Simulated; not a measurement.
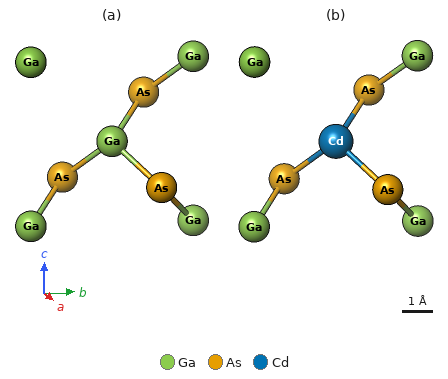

Left: perfect GaAs. Right: the same region with one point defect, after relaxing the atoms in a supercell of 32 sites. A ball-and-stick model of the atoms within 4.6 Å of one point, in a slice 3.4 Å thick across the line of sight, seen slightly off an axis.

Method: DFT PBEsol, scalar-relativistic, plane waves, PAW. Settings: plane-wave cutoff 420 eV; k-point mesh 3 × 3 × 3; occupations gaussian; smearing width 0.02 eV; no spin polarisation. The cell is small and the k-mesh coarse, so the numbers are rough. A uniform background neutralises the charged cell. The axes drawn are those of the host's conventional cell.

Which defect is it?

Answer. A gallium atom is replaced by cadmium.

The charge state of the cell is −1.

How does the lattice respond?

Answer. In the host the Ga atom has 4 As at 2.45 Å; the Cd atom ends with 4 As at 2.56 Å. Of the host's atoms, an arsenic atom moves furthest from its site, by 0.11 Å.

Wall times with 32 atoms in the input, where recorded: PBEsol single point, 36 s; PBEsol relaxation, 8.5 min. They ran on 4 threads of Arm Neoverse V1. This isn't a like-for-like benchmark. The machines were shared, so the times are rough. The program was a development build.
